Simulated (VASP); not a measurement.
System: zincblende InP, space group F-43m (No. 216), 2 atoms in the primitive cell; cubic a = 5.861 Å. Starting point: PBEsol, VASP PAW PBE potentials, release 64 (In_d_GW, P_GW), no spin polarisation, no spin-orbit coupling, 5×5×5 k mesh, 450 eV cutoff, Gaussian smearing of 0.01 eV (VASP 6.6.1). Many-body step: G0W0 with cutoff of the response function 230 eV, empty bands 220, GW iterations 1 and frequency points 50.

In PBEsol the smallest gap over these k points is 0.61 eV, with direct gaps of 0.61 eV at Γ, 2.15 eV at (0.20, 0.00, 0.00) and 2.37 eV at (0.40, 0.00, 0.00).

> What does G0W0 give?

Over the k points that were corrected, the smallest gap goes from 0.61 eV in PBEsol (direct at Γ) to 1.21 eV in G0W0 (direct at Γ), a change of +0.60 eV (+100 %). Counted from the valence top, the lowest empty level moves by +0.60 eV at Γ, +0.63 eV at (0.20, 0.00, 0.00) and +0.63 eV at (0.40, 0.00, 0.00); over the 10 points that were corrected the shifts run from +0.55 to +0.69 eV: a spread of 0.14 eV on a mean of 0.62 eV, so one scissor shift describes this level only roughly. Down to 5.7 eV under the top, the filled levels keep their spacing within a few percent.

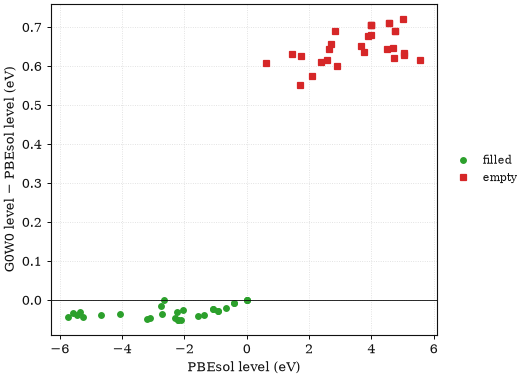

Change of each level from PBEsol to G0W0 against its PBEsol energy, both sets counted from their own valence top.

```
           k point  PBEsol direct gap (eV)  G0W0 direct gap (eV)
                 Γ                    0.61                  1.21
(0.20, 0.00, 0.00)                    2.15                  2.79
(0.40, 0.00, 0.00)                    2.37                  3.02
```

Bands, screening cutoff and mesh are small and nothing is extrapolated, so the quasiparticle values aren't converged. The PAW data sets were made with another functional. Spin-orbit coupling is left out, which matters for In.

Run time: the VASP run behind this (2 atoms in its input) took 4.8 min of wall time on 8 MPI ranks of Intel Xeon Platinum 8175M (Skylake/Cascade Lake). Launch command: `mpirun -np 8 vasp_std > vasp.out`. The host was shared, so the time is rough.
